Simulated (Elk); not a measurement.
**Run report: MoS2, single-point calculation**

MoS2 (P1, 3 atoms in the cell), computed with DFT, PBE, all-electron APW+lo, Dirac cores, scalar-relativistic bands (Elk 11.2.3 (patched build)).

The structure derives from an entry of the Crystallography Open Database. The run did not end well. It belongs to a series of runs on one base structure; here: equal xy, yz and zx shear strains of -3 %.

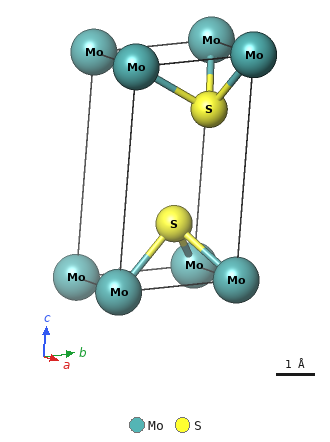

Figure 1. The input geometry (ball-and-stick view of the reduced cell, seen slightly off an axis). An atom can appear more than once, as a periodic image.

Input file (elk.in):
```
tasks
  0
  110
  115
  21

xctype
  20

rgkmax
  8.0

gmaxvr
  16.0

lmaxapw
  10

lmaxo
  7

lmaxi
  3

nrmtscf
  2.0

nempty
  8

epspot
  1e-06

epsengy
  1e-05

maxscl
  120

hmaxvr
  6.0

lradstp
  4

swidth
  0.002

tforce
  .true.

sppath
  './'

avec
  2.78914923307 1.50707019297 11.50070557539
  -3.18805584763 1.59672826917 11.59036365159
  -0.12180713563 -3.62451221232 11.62318078514

atoms
  2
  'Mo.in'
  1
  0.000000000000 0.000000000000 0.000000000000   0.000 0.000 0.000
  'S.in'
  2
  0.748400000000 0.748400000000 0.748400000000   0.000 0.000 0.000
  0.584900000000 0.584900000000 0.584900000000   0.000 0.000 0.000

ngridk
  12 12 12

plot1d
  9 40
  0.0000000000 0.0000000000 0.0000000000
  -0.0000000000 -0.0000000000 -0.5000000000
  0.5000000000 0.5000000000 0.5000000000
  0.0000000000 0.0000000000 0.0000000000
  0.0000000000 -0.5000000000 -0.0000000000
  0.5000000000 -0.0000000000 -0.0000000000
  0.0000000000 0.0000000000 0.0000000000
  0.5000000000 -0.0000000000 0.5000000000
  -0.0000000000 -0.5000000000 -0.5000000000
```

Run as:
```bash
OMP_NUM_THREADS=1 elk
```

INFO.OUT (set-up, first and last loops):
```
┌─────────────────────────┐
│ Elk code version 11.2.3 │
└─────────────────────────┘

All units are atomic (Hartree, Bohr, etc.)

┌─────────────────────────────────────────────────┐
│ Ground-state run starting from atomic densities │
└─────────────────────────────────────────────────┘

Lattice vectors :
   2.789149233       1.507070193       11.50070558
  -3.188055848       1.596728269       11.59036365
 -0.1218071356      -3.624512212       11.62318079

Reciprocal lattice vectors :
   1.063675651      0.6259557764      0.2063417652
  -1.039667643      0.5939251678      0.1743111566
 -0.1573531669E-01  -1.211608253      0.1625871402

Unit cell volume      :    357.7810189
Brillouin zone volume :   0.6933017693

Muffin-tin inner radius fraction :   0.1000000000E-01

Nuclei treated as point charges

Species : 1 (Mo)
 parameters loaded from : Mo.in
 name : molybdenum
 nuclear charge    :   -42.00000000
 electronic charge :    42.00000000
 atomic mass :    174887.9214
 muffin-tin radius :    2.220000000
 number of radial points in muffin-tin :   1197
 inner part over the whole radius :   0.9751316717E-02
 number on inner part of muffin-tin    :    861
 approximate nuclear radius :   0.8334154960E-04
 number of mesh points to nuclear radius :    458
 atomic positions (lattice), magnetic fields (Cartesian) :
  1 :   0.00000000  0.00000000  0.00000000    0.00000000  0.00000000  0.00000000

Species : 2 (S)
 parameters loaded from : S.in
 name : sulphur
 nuclear charge    :   -16.00000000
 electronic charge :    16.00000000
 atomic mass :    58450.91931
 muffin-tin radius :    1.880000000
 number of radial points in muffin-tin :    797
 inner part over the whole radius :   0.9905495551E-02
 number on inner part of muffin-tin    :    565
 approximate nuclear radius :   0.6195814986E-04
 number of mesh points to nuclear radius :    278
 atomic positions (lattice), magnetic fields (Cartesian) :
  1 :   0.74840000  0.74840000  0.74840000    0.00000000  0.00000000  0.00000000
  2 :   0.58490000  0.58490000  0.58490000    0.00000000  0.00000000  0.00000000

Total number of atoms per unit cell :    3
Total muffin-tin volume :    101.4960287
 ratio of muffin-tin to unit cell volume :   0.2836819823

Spin treatment :
 spin-unpolarised

Number of Bravais lattice symmetries :    2
Number of crystal symmetries         :    1
Crystal has no inversion symmetry
Complex Hermitian eigensolver will be used

k-point grid :     12    12    12
k-point offset :    0.000000000       0.000000000       0.000000000
k-point set is reduced with full crystal symmetry group
Total number of k-points :     1728

Muffin-tin radius times maximum |G+k| :    8.000000000
 using average radius
Maximum |G+k| for APW functions       :    4.013377926
Maximum (1/2)|G+k|²                   :    8.053601190
Maximum |G| for potential and density :    16.00000000
Constant for pseudocharge density :    9
 order of it for each species :   16  16
 order of it for pair densities of each species (exact exchange by exxq0 0: 17) :   16  11
Radial integration step length :    4

G-vector grid sizes :     63    63    63
Number of G-vectors :    24723

Maximum angular momentum used for
 APW functions            :   10
 outer part of muffin-tin :    7
 inner part of muffin-tin :    3

Total nuclear charge    :   -74.00000000
Total core charge       :    48.00000000
Total valence charge    :    26.00000000
Total excess charge     :    0.000000000
Total electronic charge :    74.00000000

Effective Wigner radius, rₛ :    1.048976251

Number of empty states         :     24
Total number of valence states :     38
Total number of core states    :     48

Third-order local-orbitals added for an l without core states : T
Total number of local-orbitals :     48

Exchange-correlation functional :     20     0     0
 Perdew-Burke-Ernzerhof, Phys. Rev. Lett. 77, 3865 (1996)
 gradient requirement :    1
 generalised gradient approximation (GGA)

Smearing type :    3
 Fermi-Dirac
Smearing width :   0.2000000000E-02
Effective electronic temperature (K) :    631.5500496

Mixing type :    3
 Broyden mixing, J. Phys. A: Math. Gen. 17, L317 (1984)

Kohn-Sham potential initialised from atomic data

┌──────────────────────────────┐
│ Self-consistent loop started │
└──────────────────────────────┘

┌─────────────────┐
│ Loop number : 1 │
└─────────────────┘

Energies :
 Fermi                       :     0.23598086843942
 sum of occupied eigenvalues :     -2859.7765029592
 electron kinetic            :      4996.2680074346
 core electron kinetic       :      4877.9690386147
 Coulomb                     :     -9670.2499611735
 Coulomb potential           :     -7634.4295407181
 nuclear-nuclear             :     -484.69738083308
 electron-nuclear            :     -10746.470140959
 Hartree                     :      1560.9175606181
 Madelung                    :     -5853.0351908145
 xc potential                :     -221.61496967570
 exchange                    :     -171.56031519916
 correlation                 :     -3.4873655081216
 electron entropic           :    -0.17407296310183E-06
 total energy                :     -4849.0296346203

Density of states at Fermi energy :   0.4630025888E-02
 (states/Hartree/unit cell)

Estimated indirect band gap :   0.2976717646E-01
 from k-point 943 to k-point 409
Estimated direct band gap   :   0.5247301000E-01
 at k-point 943

Charges :
 core                        :    48.00000000
 valence                     :    26.00000000
 interstitial                :    7.763598896
 muffin-tins (core leakage)
  species : 1 (Mo)
   atom 1                    :    38.69935815     (  0.6500710423E-05)
  species : 2 (S)
   atom 1                    :    13.77037666     (  0.5910470718E-03)
   atom 2                    :    13.76666630     (  0.5909455359E-03)
 total in muffin-tins        :    66.23640110
 total calculated charge     :    73.99851973
 total charge                :    74.00000000
 error                       :   0.1480272190E-02

┌─────────────────┐
│ Loop number : 2 │
└─────────────────┘

Energies :
 Fermi                       :     0.23603374926197
 sum of occupied eigenvalues :     -2859.8198502285
 electron kinetic            :      4996.1854699824
 core electron kinetic       :      4877.8177876905
 Coulomb                     :     -9670.3777214124
 Coulomb potential           :     -7634.0797340544
 nuclear-nuclear             :     -484.69738083308
 electron-nuclear            :     -10747.079873866
 Hartree                     :      1561.3995332871
 Madelung                    :     -5853.3378543853
 xc potential                :     -221.92558615647
 exchange                    :     -171.56776962021
 correlation                 :     -3.4876988837725
 electron entropic           :    -0.18548247537058E-06
 total energy                :     -4849.2477201195

Density of states at Fermi energy :   0.4988079839E-02
 (states/Hartree/unit cell)

Estimated indirect band gap :   0.2991746556E-01
 from k-point 943 to k-point 1465
Estimated direct band gap   :   0.5272440104E-01
 at k-point 943

Charges :
 core                        :    48.00000000
 valence                     :    26.00000000
 interstitial                :    7.757344216
 muffin-tins (core leakage)
  species : 1 (Mo)
   atom 1                    :    38.72345968     (  0.6485438742E-05)
  species : 2 (S)
   atom 1                    :    13.76143980     (  0.5913464075E-03)
   atom 2                    :    13.75775630     (  0.5912419321E-03)
 total in muffin-tins        :    66.24265578
 total calculated charge     :    73.99851869
 total charge                :    74.00000000
 error                       :   0.1481306908E-02

RMS change in Kohn-Sham potential (target) :   0.3336536231     (  0.1000000000E-05)
Absolute change in total energy (target)   :   0.2180854992     (  0.1000000000E-04)

[... loops left out ...]

┌──────────────────┐
│ Loop number : 16 │
└──────────────────┘

Energies :
 Fermi                       :     0.33938944283975
 sum of occupied eigenvalues :     -2852.6841280334
 electron kinetic            :      5000.6724443477
 core electron kinetic       :      4877.2840357774
 Coulomb                     :     -9673.4549751518
 Coulomb potential           :     -7625.4050356185
 nuclear-nuclear             :     -484.69738083308
 electron-nuclear            :     -10761.971477037
 Hartree                     :      1573.2138827181
 Madelung                    :     -5860.7524573425
 xc potential                :     -227.95153676267
 exchange                    :     -171.79933570237
 correlation                 :     -3.4933224981997
 electron entropic           :    -0.79888792348488E-06
 total energy                :     -4848.0751898035

Density of states at Fermi energy :   0.2680772771E-01
 (states/Hartree/unit cell)

Estimated indirect band gap :   0.2333268604E-01
 from k-point 943 to k-point 1157
Estimated direct band gap   :   0.5865443726E-01
 at k-point 415

Charges :
 core                        :    48.00000000
 valence                     :    26.00000000
 interstitial                :    7.518257267
 muffin-tins (core leakage)
  species : 1 (Mo)
   atom 1                    :    39.39629107     (  0.6129823390E-05)
  species : 2 (S)
   atom 1                    :    13.54370398     (  0.5926074234E-03)
   atom 2                    :    13.54174768     (  0.5924372786E-03)
 total in muffin-tins        :    66.48174273
 total calculated charge     :    73.99854206
 total charge                :    74.00000000
 error                       :   0.1457936923E-02

RMS change in Kohn-Sham potential (target) :   0.2430124825E-06 (  0.1000000000E-05)
Absolute change in total energy (target)   :   0.4069723855E-04 (  0.1000000000E-04)

┌──────────────────┐
│ Loop number : 17 │
└──────────────────┘
```

File EVALCORE.OUT:
```
Species :    1 (Mo), atom :    1
 n =  1, l =  0, k =  1 :   -727.7000007
 n =  2, l =  0, k =  1 :   -102.3993968
 n =  2, l =  1, k =  1 :   -94.16551172
 n =  2, l =  1, k =  2 :   -90.24952437
 n =  3, l =  0, k =  1 :   -17.08081862
 n =  3, l =  1, k =  1 :   -13.94829997
 n =  3, l =  1, k =  2 :   -13.30345430
 n =  3, l =  2, k =  2 :   -7.768370675
 n =  3, l =  2, k =  3 :   -7.646261697

Species :    2 (S), atom :    1
 n =  1, l =  0, k =  1 :   -87.86896042
 n =  2, l =  0, k =  1 :   -7.245642249
 n =  2, l =  1, k =  1 :   -5.247221519
 n =  2, l =  1, k =  2 :   -5.200862066

Species :    2 (S), atom :    2
 n =  1, l =  0, k =  1 :   -87.86917915
 n =  2, l =  0, k =  1 :   -7.245802140
 n =  2, l =  1, k =  1 :   -5.247387213
 n =  2, l =  1, k =  2 :   -5.201027366
```

File LINENGY.OUT:
```
Species : 1 (Mo), atom : 1
 APW functions :
  l = 0, energy derivative = 0 :   0.1500000000
  l = 1, energy derivative = 0 :   0.1500000000
  l = 2, energy derivative = 0 :   0.1500000000
  l = 3, energy derivative = 0 :   0.1500000000
  l = 4, energy derivative = 0 :   0.1500000000
  l = 5, energy derivative = 0 :   0.1500000000
  l = 6, energy derivative = 0 :   0.1500000000
  l = 7, energy derivative = 0 :   0.1500000000
  l = 8, energy derivative = 0 :   0.1500000000
  l = 9, energy derivative = 0 :   0.1500000000
  l = 10, energy derivative = 0 :   0.1500000000
 local-orbital functions :
  l.o. = 1, l = 0, energy derivative = 0 :   0.1500000000
  l.o. = 1, l = 0, energy derivative = 1 :   0.1500000000
  l.o. = 2, l = 1, energy derivative = 0 :   0.1500000000
  l.o. = 2, l = 1, energy derivative = 1 :   0.1500000000
  l.o. = 3, l = 2, energy derivative = 0 :   0.1500000000
  l.o. = 3, l = 2, energy derivative = 1 :   0.1500000000
  l.o. = 4, l = 0, energy derivative = 0 :   0.1500000000
  l.o. = 4, l = 0, energy derivative = 0 :   -1.933796914
  l.o. = 5, l = 1, energy derivative = 0 :   0.1500000000
  l.o. = 5, l = 1, energy derivative = 0 :  -0.9665931430
  l.o. = 6, l = 2, energy derivative = 0 :   0.1500000000
  l.o. = 6, l = 2, energy derivative = 0 :   0.4893747455

Species : 2 (S), atom : 1
 APW functions :
  l = 0, energy derivative = 0 :   0.1500000000
  l = 1, energy derivative = 0 :   0.1500000000
  l = 2, energy derivative = 0 :   0.1500000000
  l = 3, energy derivative = 0 :   0.1500000000
  l = 4, energy derivative = 0 :   0.1500000000
  l = 5, energy derivative = 0 :   0.1500000000
  l = 6, energy derivative = 0 :   0.1500000000
  l = 7, energy derivative = 0 :   0.1500000000
  l = 8, energy derivative = 0 :   0.1500000000
  l = 9, energy derivative = 0 :   0.1500000000
  l = 10, energy derivative = 0 :   0.1500000000
 local-orbital functions :
  l.o. = 1, l = 0, energy derivative = 0 :   0.1500000000
  l.o. = 1, l = 0, energy derivative = 1 :   0.1500000000
  l.o. = 2, l = 1, energy derivative = 0 :   0.1500000000
  l.o. = 2, l = 1, energy derivative = 1 :   0.1500000000
  l.o. = 3, l = 0, energy derivative = 0 :   0.1500000000
  l.o. = 3, l = 0, energy derivative = 0 :   0.3063032304
  l.o. = 4, l = 2, energy derivative = 0 :   0.3000000000
  l.o. = 4, l = 2, energy derivative = 1 :   0.3000000000
  l.o. = 5, l = 2, energy derivative = 0 :   0.3000000000
  l.o. = 5, l = 2, energy derivative = 1 :   0.3000000000
  l.o. = 5, l = 2, energy derivative = 2 :   0.3000000000

Species : 2 (S), atom : 2
 APW functions :
  l = 0, energy derivative = 0 :   0.1500000000
  l = 1, energy derivative = 0 :   0.1500000000
  l = 2, energy derivative = 0 :   0.1500000000
  l = 3, energy derivative = 0 :   0.1500000000
  l = 4, energy derivative = 0 :   0.1500000000
  l = 5, energy derivative = 0 :   0.1500000000
  l = 6, energy derivative = 0 :   0.1500000000
  l = 7, energy derivative = 0 :   0.1500000000
  l = 8, energy derivative = 0 :   0.1500000000
  l = 9, energy derivative = 0 :   0.1500000000
  l = 10, energy derivative = 0 :   0.1500000000
 local-orbital functions :
  l.o. = 1, l = 0, energy derivative = 0 :   0.1500000000
  l.o. = 1, l = 0, energy derivative = 1 :   0.1500000000
  l.o. = 2, l = 1, energy derivative = 0 :   0.1500000000
  l.o. = 2, l = 1, energy derivative = 1 :   0.1500000000
  l.o. = 3, l = 0, energy derivative = 0 :   0.1500000000
  l.o. = 3, l = 0, energy derivative = 0 :   0.3063594970
  l.o. = 4, l = 2, energy derivative = 0 :   0.3000000000
  l.o. = 4, l = 2, energy derivative = 1 :   0.3000000000
  l.o. = 5, l = 2, energy derivative = 0 :   0.3000000000
  l.o. = 5, l = 2, energy derivative = 1 :   0.3000000000
  l.o. = 5, l = 2, energy derivative = 2 :   0.3000000000
```

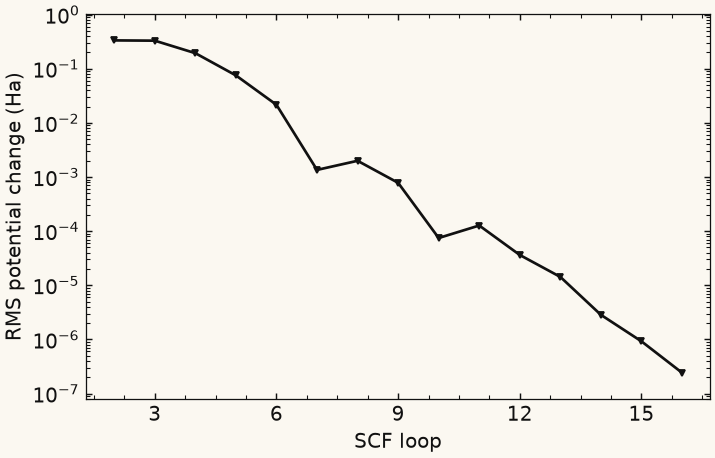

Figure 2. Convergence of the self-consistent field: RMS potential change against the SCF loop. The run ended after 16 loops.

What the run reported:

- outcome: stopped at the time limit
- space group (tolerance 0.01 Å): P1 (1)
- hardware: 1 thread of Arm Neoverse V1, 24 GiB of memory available, shared host
- wall time: 78 min
- peak memory: 0.69 GiB

What went wrong:

The run was cut off by its time limit, so the output is incomplete.
